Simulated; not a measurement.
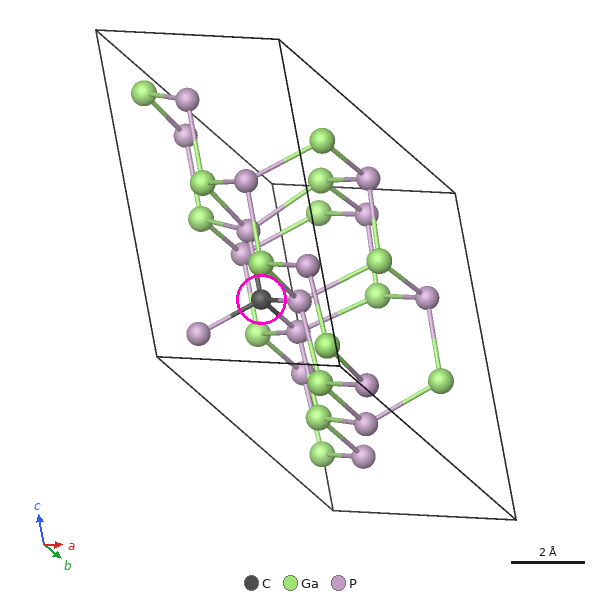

Crystal structure, ball-and-stick style, seen from a general direction. The lines enclose the supercell; boundary atoms appear with their images. The host is GaP, in a cell of 32 sites, and the cell carries a charge of +1. A ring marks the defect's site.

Spot the defect.

Carbon on a gallium site (a substitutional impurity). It is bonded to four P in a tetrahedral arrangement at about 2.0 Å.

The atoms were relaxed in the host's cell with the program, DFT PBEsol, scalar-relativistic, plane waves, PAW.

Run time: the PBEsol relaxation behind this (32 atoms in its input) took 22 s on 8 threads of AMD EPYC 7B13 (Zen 3), with a peak memory of 1.5 GiB. The machine was shared, so the time is rough. The program was a development build.
